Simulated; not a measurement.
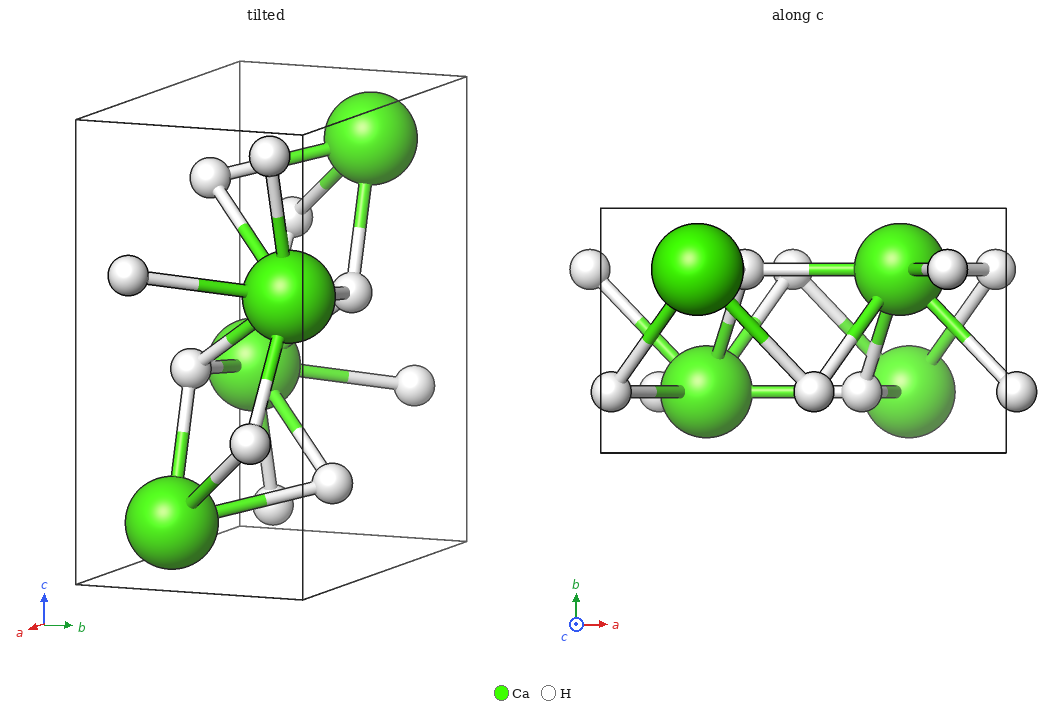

This ball-and-stick model is shown slightly off an axis and along the c axis. Atoms at the boundary of the conventional unit cell (the box) are drawn once for each face, edge or corner they touch. Cell: a = 5.89 Å, b = 3.55 Å, c = 6.76 Å, α = 90.00°, β = 90.00°, γ = 90.00°.

Starting structure: a measured structure from the Crystallography Open Database, scaled to 101.3 % of the listed volume. Atoms and cell were optimised with DFT, PAW plane waves, r2SCAN.

Characterise what is shown.

Formula: CaH$_{2}$. The atoms follow space group Pnma (No. 62); the Bravais lattice is primitive orthorhombic. Content of the cell: 4 Ca, 8 H (Z = 4). Around each Ca lie nine H at about 2.2 to 2.6 Å. H takes two kinds of site: 4c with four Ca in a distorted tetrahedral arrangement at about 2.2 Å; 4c with five Ca at about 2.4 to 2.6 Å. The bonds build a three-dimensional framework.

Theory: DFT, PAW plane waves, r2SCAN. Numerical settings: a cutoff energy of 500 eV, 4×6×4 k-mesh, Fermi-Dirac smearing of 0.022 eV, no spin polarisation.

Metal or not?

An insulator at this level, with a gap of 3.60 eV on the k-mesh.

What net charge does each kind of atom have (Bader)?

Ca +1.48 e; H -0.74 e.

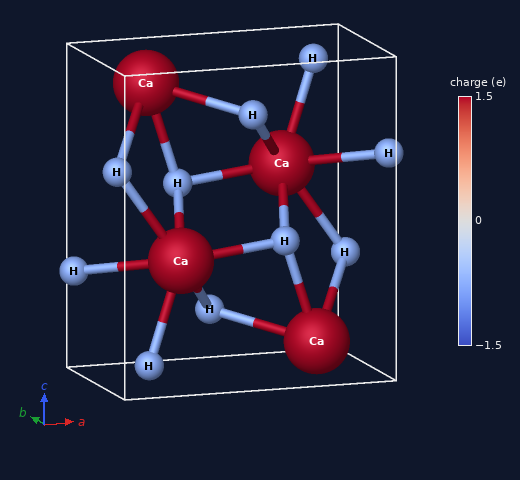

The atoms coloured by those charges. The run's cell of 12 atoms is drawn.

Is this an equilibrium geometry for the method given?

Yes. All forces vanish to within 0.01 eV/Å. The pressure is 0.0 GPa, close to zero.

Timing: the run behind this (12 atoms in its input) took 55 s of wall time on 2 threads of AMD EPYC 9R14 (Zen 4), with a peak memory of 0.86 GiB. Launch command: `dft run input.yaml --threads 2 --pin off --max-ram 3584MiB --backend cpu --events-out ev --progress --plain --runs-dir out`. The host was shared, and the program was a development build.
